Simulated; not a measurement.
Single-point calculation of W3S8 (part 1 of 2)

- system: W3S8 (slab, 11 atoms in the cell)
- method: DFT PBE+D3(BJ), scalar-relativistic, plane waves, PAW, spin-polarised

The structure derives from a Materials Project entry. It belongs to a series of runs on one base structure; here: W vacancy. Figures and captions count atoms from 1; the log counts them from 0 in places.

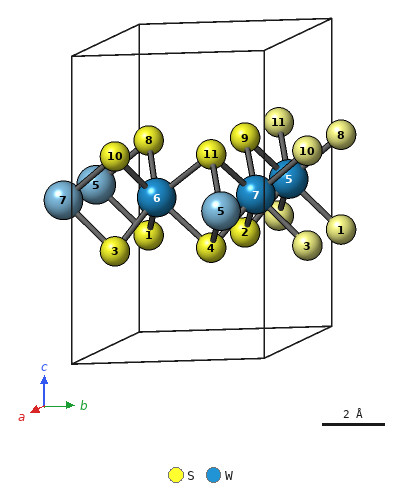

Figure 1. The structure as given in the input (ball-and-stick view of the cell of the calculation, with the vacuum cut short, seen slightly off an axis; neighbours outside the cell are drawn fainter; atoms are numbered from 1 in the order of the input). An atom can appear more than once, as a periodic image.

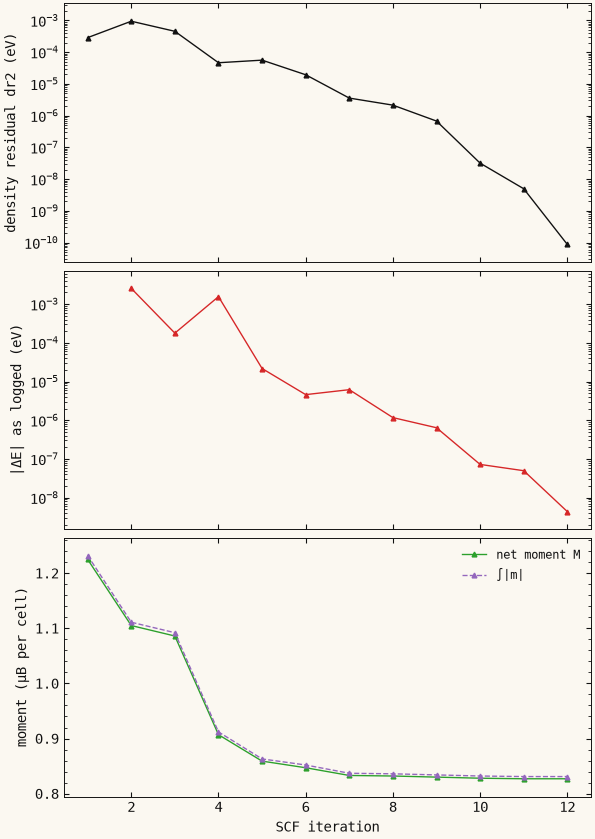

Figure 2. Convergence of the self-consistent field: density residual dr2, size of the energy change and magnetic moment against the SCF iteration. The residual comes down, with one marked jump up, by a factor of about 3, at step 2. The net moment goes from 1.2 to 0.8 μB per cell.

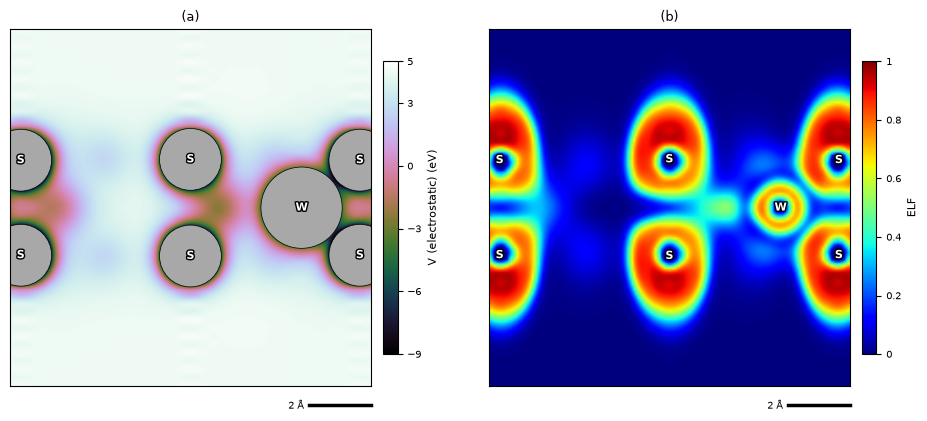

Figure 3. (a) electrostatic potential energy of an electron; (b) electron localisation function on the (110) plane of the calculation cell, a cut from vacuum to vacuum. Grey discs, where drawn, cover atomic cores. The section cuts through S and W sites. W–S (2.43 Å): the ELF is about 0.50 at the midpoint. The strong features right at W lie inside the PAW spheres (semicore, d or f shells) and say nothing about bonding. In a PAW calculation such maps are meaningful between the atoms, not at the nuclei.

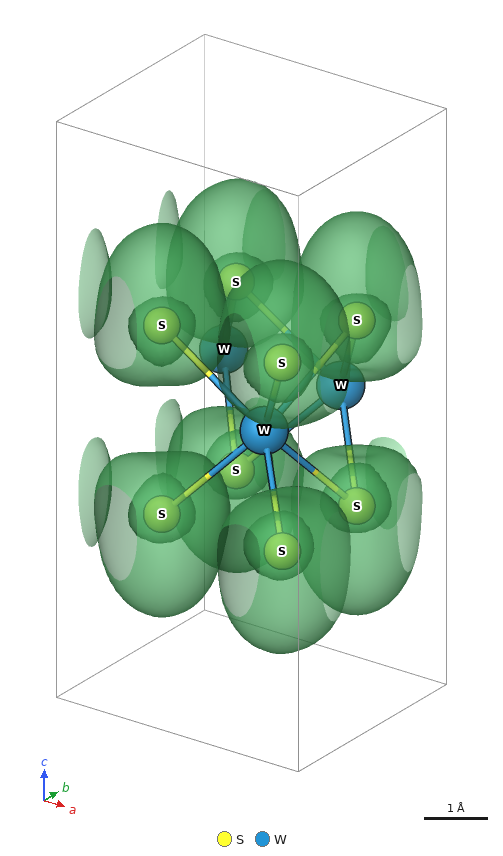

Figure 4. Isosurface of the electron localisation function at 0.7 (green), seen slightly off an axis. Core shells and regions of very low density are left out. Sticks mark near contacts. Values along some short contacts: W–S (2.38 Å): the ELF is about 0.50 at the midpoint. W–S (2.43 Å): the ELF is about 0.50 at the midpoint.

These pictures come from the run below.

Input file
```yaml
crystal:
  lattice:
    - [6.3186513212, 5.7e-09, 0.0]
    - [-3.1593256656, 5.472112559, 0.0]
    - [0.0, 0.0, 20.1521344966]
  atoms:
    - { symbol: S, position: [0.333771458, 0.166228542, 0.4226451033], spin: 0.14 }
    - { symbol: S, position: [0.333771458, 0.667542916, 0.4226451033], spin: 0.14 }
    - { symbol: S, position: [0.832457084, 0.166228542, 0.4226451033], spin: 0.14 }
    - { symbol: S, position: [0.8333333333, 0.6666666667, 0.4239176272] }
    - { symbol: W, position: [0.1772435655, 0.8386217828, 0.4999995921] }
    - { symbol: W, position: [0.6613782173, 0.3227564345, 0.4999995921] }
    - { symbol: W, position: [0.6613782173, 0.8386217828, 0.4999995921] }
    - { symbol: S, position: [0.3337723101, 0.1662276899, 0.5773546158], spin: 0.14 }
    - { symbol: S, position: [0.3337723101, 0.6675446202, 0.5773546158], spin: 0.14 }
    - { symbol: S, position: [0.8324553798, 0.1662276899, 0.5773546158], spin: 0.14 }
    - { symbol: S, position: [0.8333333333, 0.6666666667, 0.5760817292] }
basis:
  ecutwfc: 420.0
  fft_grid_basis: typed
kpoints:
  mp_grid: { grid: [12, 12, 1] }
hamiltonian:
  xc: pbe
  dispersion: d3bj
  pseudopotentials: { kind: paw }
scf:
  occupations: { method: gaussian, width: 0.05 }
output:
  forces: true
  eigenvalues: true
  populations: true
  band_densities:
    - { e_range: [-2.0, -1.0] }
    - { e_range: [-1.0, -0.5] }
    - { e_range: [-0.5, -0.25] }
    - { e_range: [-0.25, 0.0] }
    - { e_range: [0.0, 0.25] }
    - { e_range: [0.25, 0.5] }
    - { e_range: [0.5, 1.0] }
    - { e_range: [1.0, 1.5] }
  band_residual_tolerance: 1.0e-05
  write_potential: true
  elf: true
  write_density: true
  volumetric_format: npy
efield:
  axis: 3
  dipole_correction: true
  ramp_width: 0.04
magnetization:
  spin_polarized: true
checkpoint:
  read: start.run
  write: ck
  compress: false
  write_wavefunctions: false
  write_every: 100000
```

Launch command:
```bash
dft run input.yaml --threads 4 --pin off --max-ram 8847MiB --backend cpu --events-out ev --progress --plain --runs-dir out
```

Log
```
Warning: checkpoint.read: spin seed differs: saved 57ee7ea8b301…, current 757c07fe4a86…; the loaded state replaces the seed-built initial guess (but the starting_ns of a DFT+U solve that opens without the state's occupation matrices), so the run may converge into the producing seed's basin, or, where the symmetry group that follows from this deck's starting moments and starting_ns does not hold the saved magnetisation, lose that magnetisation at its first build. Where atoms have moved since the state was saved, this difference can also decide whether moments are moved with them. A self-consistent run of this deck without the state starts from its starting moments and, under a DFT+U term, its starting_ns
Engine: dft, aarch64-unknown-linux-gnu
Pseudopotentials: kind: paw
Pseudopotential: S, paw, valence charge 6, recommended cutoff 420 eV (normal), S.paw
Pseudopotential: W, paw, valence charge 14, recommended cutoff 420 eV (normal), W.paw
Functional definition: PBE
  parameter kappa = 0.804
  parameter beta = 0.06672455060314922
  exchange = pbe_x(kappa = kappa, mu = beta*pi^2/3)
  correlation = pbe_c(beta = beta)
Crystal: 11 atoms, lattice volume = 696.788 Å³
Basis set: ecut = 420 eV, 13603 PW (Γ), exchange–correlation on 90×90×270 points (8 copies of the dense FFT grid, shifted against one another)
Bands: 57, of which v1, the nominal top of the filled ones, is band 45 counted from 1 (44 counted from 0)
Symmetry: 6 space group operations
k-points: 19 of 144 (time reversal used)
Non-local potential: S, projectors of the file, l = 0: 2, l = 1: 2, l = 2: 2
Non-local potential: W, projectors of the file, l = 0: 3, l = 1: 2, l = 2: 2, l = 3: 1
PAW form: soft (Blöchl's): semilocal exchange-correlation on the pseudo side does not see the compensation charge
PAW one-centre angular grid: S, 110 points (default); XC on 64 Gauss nodes
PAW one-centre angular grid: W, 590 points (default); XC on 64 Gauss nodes
Initial density: read from a saved state, or passed on in memory by an earlier SCF of this step, an earlier step, the calling program or the single point that the run made first
Stability of the state it starts from, as read at its close in the collinear treatment: not read, because the mixer in use, unlike msr1, does not test its closes by its own steps (another_mixer); its run was given moments
Starting moments: Σ|m| = 0.84 μB on 6 of 11 sites; this step starts from the density that it was given
Initial wavefunctions: pseudopotential atomic-orbital guess
Functional: x = pbe(κ = 0.804, μ = 0.2195149727645171), c = pbe(β = 0.06672455060314922)
iter 1 solved again at ethr=1.46e-6 eV; its pass at ethr=3.10e-3 eV (dr2=1.31e-3 eV) is discarded
```

Timing: the run behind this (11 atoms in its input) took 80 s of wall time on 4 threads of Arm Neoverse V2, with a peak memory of 2 GiB. The host was shared, so the time is rough. The program was a development build.
